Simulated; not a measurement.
# TiRh (P4/mmm): convergence with dr2 threshold

Aim: find how far dr2 threshold must go before the results for TiRh settle, at LDA. This setting moves, with any that are tied to it; all else stays.

All numbers are computed with an electronic-structure code; they aren't measurements. Logs are shortened: lines on timing, memory, paths and dates and some standing lists are left out, and cuts for length are marked.

**1. Starting point**

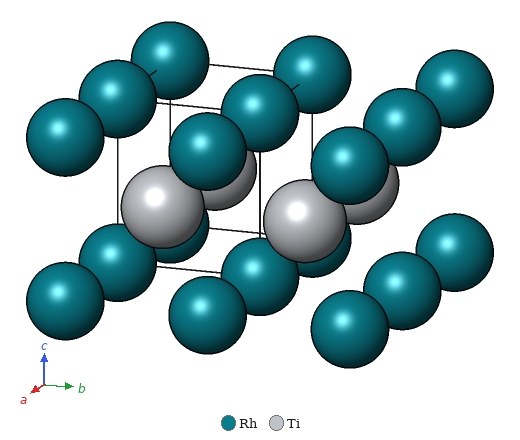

The structure, seen slightly off an axis (rhodium blue, titanium light grey).

**2. With dr2 threshold 0.001**

input.yaml reads:

```yaml
crystal:
  lattice:
    - [2.988, 0.0, 0.0]
    - [0.0, 2.988, 0.0]
    - [0.0, 0.0, 3.35]
  atoms:
    - { symbol: Rh, position: [0.0, 0.0, 0.0] }
    - { symbol: Ti, position: [0.5, 0.5, 0.5] }
kpoints:
  mp_grid: { grid: [9, 9, 8] }
scf:
  occupations: { method: fermi_dirac, width: 0.05 }
  convergence: { dr2_threshold: 0.001 }
hamiltonian:
  xc: lda
  pseudopotentials: { kind: all_electron, lapw: { basis_error: 0.001 } }
output:
  forces: true
  stress: true
  eigenvalues: true
```

Potentials or basis: all-electron LAPW, scalar-relativistic.

Started as:

```sh
dft run input.yaml --threads 1 --pin off --max-ram 3072MiB --backend cpu --events-out ev --progress --plain --runs-dir out
```

Standard output:

```text
Warning: scf.convergence.dr2_threshold = 1e-3 eV is looser than this run's default, which is 1e-7 eV or tighter. The error in the forces grows as the threshold's square root, so leave the key out unless less accurate forces are enough
Warning: output.stress: scf.convergence.dr2_threshold = 1e-3 eV is looser than the 1e-7 eV advised for a printed stress on datasets or a basis made for the crystal, by an estimate of what a threshold leaves in their stress. Set scf.convergence.dr2_threshold to 1e-7 eV or tighter
Warning: RAYON_NUM_THREADS=1 ignored (pool sized by the plan → 1); use --threads N
LAPW: plane waves up to 8.306 Å⁻¹, error target 1.0e-3 eV per atom; small_component_spin mean_spin; Ti in spheres of 1.320 Å, 12 of its electrons in bands, Dirac shells []; Rh in spheres of 1.376 Å, 27 of its electrons in bands, Dirac shells [] (how accurate: hamiltonian.pseudopotentials.lapw.basis_error, Limitations)
Engine: dft, aarch64-unknown-linux-gnu
Pseudopotentials: kind: all_electron
Pseudopotential: Rh, LAPW, valence charge 27, lapw/all_electron/scalar/gaussian/Rh, Koelling and Harmon's equation, gaussian nucleus
Pseudopotential: Ti, LAPW, valence charge 12, lapw/all_electron/scalar/gaussian/Ti, Koelling and Harmon's equation, gaussian nucleus
Functional definition: SPW92
  exchange = slater_x
  correlation = pw_c
Crystal: 2 atoms, lattice volume = 29.909 Å³
Basis set: ecut = 262.8395677400676 eV, 277 PW (Γ), exchange–correlation at level 2
Bands: 24, of which v1, the nominal top of the filled ones, is band 20 counted from 1 (19 counted from 0)
Symmetry: 16 space group operations
Space group: P4/mmm (ITA 123), of the structure as read, at distance tolerance 3.1e-5 Å
k-points: 75 of 648
Non-local potential: Rh, projectors of the file, none
Non-local potential: Ti, projectors of the file, none
Initial density: superposition of atomic densities (chi_scale 0.1, normalization cell, long waves kept (reshape's long-wave potential 0.00 eV rms))
Initial wavefunctions: plane waves of lowest kinetic energy (no species holds an atomic orbital)
Functional: x = slater, c = lda
[... 11 lines left out ...]
SCF 1 converged in 7 iterations: F = -153248.718306 eV  dr2 = 2.51e-5
SCF converged after 7 iterations
Free energy (F): -153248.718306 eV
Harris-Foulkes:  -153248.718352 eV  (|F-HF|=4.56e-5)
Internal energy: -153248.697110 eV  (E = F + TS)
E sigma→0 (E₀):  -153248.707708 eV
Entropy (-TS):   -0.021196 eV (-10.598 meV/atom)
Fermi energy:    19.362476 eV
--- Per-component energies (eV) ---
  E_band       = -3006.942665
  E_kinetic    = 158841.578972
  E_xc         = -4752.369805
  E_electrostatic = -307337.906278  (all electrons and nuclei)
  E_smearing   = -0.021196  (= −TS)
  E_closure    = 0.000000  (closes the sum)
  E_atoms      = -153231.033743  (free atoms, spherical and without spin; not in F)
  Σ components = -153248.718306   (vs F -153248.718306, Δ=0.00e0)
  Basis errors (estimates in eV, not in F): energy 2.0e-4 per atom: plane waves 1.7e-4 (8.7e-5 summed), levels above the bands 2.3e-22, relativity 4.1e-9, radial functions 3.1e-5, core shells 3.6e-7; eigenvalues (radial functions only) 2.2e-6; not estimated: angular momenta, meshes, grids; target (lapw.basis_error) 1.0e-3; muffin-tin radii Ti 1.320 Å, Rh 1.376 Å
--- Forces (eV/Å), atoms counted from 1 ---
  atom   1  Rh     0.00000000     0.00000000     0.00000000
  atom   2  Ti     0.00000000    -0.00000000     0.00000000
  max |Σ_I F_I| component: 6.90e-31 eV/Å
--- Stress (GPa, compression-positive) ---
      -12.930978       0.000000       0.000000
        0.000000     -12.930978       0.000000
        0.000000       0.000000      -9.930594
  P = ⅓ Tr σ = -11.9309 GPa (-119.309 kbar)
--- Band table (eV; the first three rows and the last of 75) ---
  k-point 0: bands = ["-277.7554", "-277.7528", "-277.7372", "-277.7372", "-277.7147", "-59.2857", "-37.4792", "-27.2156", "-27.1940", "-27.1940", "-13.9822", "-13.8840", "-13.8840", "11.9628", "14.1986", "14.3059", "16.9488", "16.9488", "17.6247", "19.6818", "20.5847", "21.8847", "22.0031", "22.0031"]
  k-point 1: bands = ["-277.7554", "-277.7528", "-277.7372", "-277.7372", "-277.7147", "-59.2855", "-37.4788", "-27.2194", "-27.1934", "-27.1934", "-13.9994", "-13.8844", "-13.8844", "12.2219", "14.3524", "14.4099", "16.9670", "16.9670", "17.6779", "19.4797", "20.5419", "21.6691", "21.6691", "21.7973"]
  k-point 2: bands = ["-277.7554", "-277.7528", "-277.7372", "-277.7372", "-277.7147", "-59.2847", "-37.4777", "-27.2286", "-27.1918", "-27.1918", "-14.0408", "-13.8855", "-13.8855", "12.9399", "14.6946", "14.7564", "17.0226", "17.0226", "17.8155", "18.9660", "20.3113", "20.9735", "20.9735", "21.5779"]
  k-point 74: bands = ["-277.7554", "-277.7528", "-277.7372", "-277.7372", "-277.7147", "-59.2652", "-37.4124", "-27.3075", "-27.3071", "-27.2244", "-14.1351", "-14.1341", "-14.0348", "15.1991", "15.5057", "15.5764", "17.4307", "17.5826", "17.6814", "18.3807", "19.1570", "21.5388", "22.0520", "27.0572"]
```

Wall time 14 s (1 thread of Arm Neoverse V2, shared host); peak memory 0.38 GiB.

What came out:

* Free energy: -153248.7183 eV
* Pressure: -11.9 GPa
* Band gap on the k mesh: none (metal or under the smearing width)

**3. With dr2 threshold 0.0001**

input.yaml: that of step 2 with these lines changed.

```diff
@@ -12,3 +12,3 @@
   occupations: { method: fermi_dirac, width: 0.05 }
-  convergence: { dr2_threshold: 0.001 }
+  convergence: { dr2_threshold: 0.0001 }
 hamiltonian:
```

Potentials or basis: all-electron LAPW, scalar-relativistic.

Started as:

```sh
dft run input.yaml --threads 1 --pin off --max-ram 3072MiB --backend cpu --events-out ev --progress --plain --runs-dir out
```

It took 14 s on 1 thread of Arm Neoverse V2, shared host; peak memory 0.38 GiB.

What came out:

```yaml
Free_energy: -153248.7183 eV
Pressure: -11.9 GPa
Band_gap_on_the_k_mesh: none (metal or under the smearing width)
```

**4. With dr2 threshold 1e-05**

input.yaml: that of step 3 with these lines changed.

```diff
@@ -12,3 +12,3 @@
   occupations: { method: fermi_dirac, width: 0.05 }
-  convergence: { dr2_threshold: 0.0001 }
+  convergence: { dr2_threshold: 1.0e-05 }
 hamiltonian:
```

Started as:

```sh
dft run input.yaml --threads 1 --pin off --max-ram 3072MiB --backend cpu --events-out ev --progress --plain --runs-dir out
```

Run time: 16 s. Hardware: 1 thread of Arm Neoverse V2, shared host; peak memory 0.39 GiB.

Results:

- Free energy: -153248.7183 eV
- Pressure: -11.9 GPa
- Band gap on the k mesh: none (metal or under the smearing width)

**5. With dr2 threshold 1e-06**

input.yaml: that of step 4 with these lines changed.

```diff
@@ -12,3 +12,3 @@
   occupations: { method: fermi_dirac, width: 0.05 }
-  convergence: { dr2_threshold: 1.0e-05 }
+  convergence: { dr2_threshold: 1.0e-06 }
 hamiltonian:
```

Started as:

```sh
dft run input.yaml --threads 1 --pin off --max-ram 3072MiB --backend cpu --events-out ev --progress --plain --runs-dir out
```

Run time: 17 s. Hardware: 1 thread of Arm Neoverse V2, shared host; peak memory 0.38 GiB.

What came out:

```yaml
Free_energy: -153248.7183 eV
Pressure: -11.9 GPa
Band_gap_on_the_k_mesh: none (metal or under the smearing width)
```

**6. With dr2 threshold 1e-07**

input.yaml: that of step 5 with these lines changed.

```diff
@@ -12,3 +12,3 @@
   occupations: { method: fermi_dirac, width: 0.05 }
-  convergence: { dr2_threshold: 1.0e-06 }
+  convergence: { dr2_threshold: 1.0e-07 }
 hamiltonian:
```

Potentials or basis: all-electron LAPW, scalar-relativistic.

Started as:

```sh
dft run input.yaml --threads 1 --pin off --max-ram 3072MiB --backend cpu --events-out ev --progress --plain --runs-dir out
```

It took 18 s on 1 thread of Arm Neoverse V2, shared host; peak memory 0.39 GiB.

Results:

- Free energy: -153248.7183 eV
- Pressure: -11.9 GPa
- Band gap on the k mesh: none (metal or under the smearing width)

**7. With dr2 threshold 1e-08**

input.yaml: that of step 6 with these lines changed.

```diff
@@ -12,3 +12,3 @@
   occupations: { method: fermi_dirac, width: 0.05 }
-  convergence: { dr2_threshold: 1.0e-07 }
+  convergence: { dr2_threshold: 1.0e-08 }
 hamiltonian:
```

Started as:

```sh
dft run input.yaml --threads 1 --pin off --max-ram 3072MiB --backend cpu --events-out ev --progress --plain --runs-dir out
```

Run time: 18 s. Hardware: 1 thread of Arm Neoverse V2, shared host; peak memory 0.38 GiB.

It converged, with:

```
Free energy            : -153248.7183 eV
Pressure               : -11.9 GPa
Band gap on the k mesh : none (metal or under the smearing width)
```

**8. With dr2 threshold 1e-10**

input.yaml: that of step 7 with these lines changed.

```diff
@@ -12,3 +12,3 @@
   occupations: { method: fermi_dirac, width: 0.05 }
-  convergence: { dr2_threshold: 1.0e-08 }
+  convergence: { dr2_threshold: 1.0e-10 }
 hamiltonian:
```

Started as:

```sh
dft run input.yaml --threads 1 --pin off --max-ram 3072MiB --backend cpu --events-out ev --progress --plain --runs-dir out
```

It took 20 s on 1 thread of Arm Neoverse V2, shared host; peak memory 0.39 GiB.

Results (log left out):

| Quantity | Value |
| --- | --- |
| Free energy | -153248.7183 eV |
| Pressure | -11.9 GPa |
| Band gap on the k mesh | none (metal or under the smearing width) |

**9. Summary**

```tsv
dr2 threshold	energy less the tightest run, at zero smearing (meV/atom)	SCF cycles	CPU time (s)	peak memory (GiB)
0.001	0.01	7	14	0.38
0.0001	0.01	7	14	0.38
1e-05	0.00	9	16	0.39
1e-06	0.00	10	17	0.38
1e-07	0.00	12	18	0.39
1e-08	0.00	12	18	0.38
1e-10	0.00	14	20	0.39
```

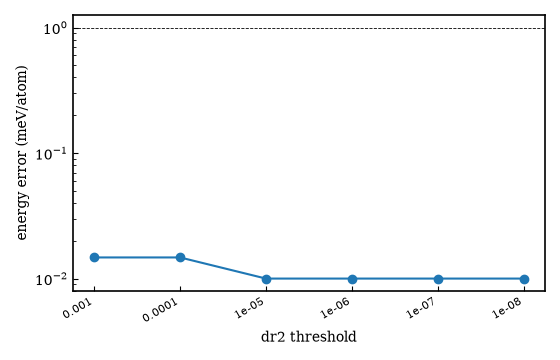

Size of the energy error against the tightest run, which is left out; errors under 0.01 meV/atom are drawn at 0.01, and the dashed line marks 1 meV/atom.

Against the tightest run, the energy stays within 1 meV/atom from 0.001 on. The tightest run that finished is the yardstick and may itself not be fully converged.
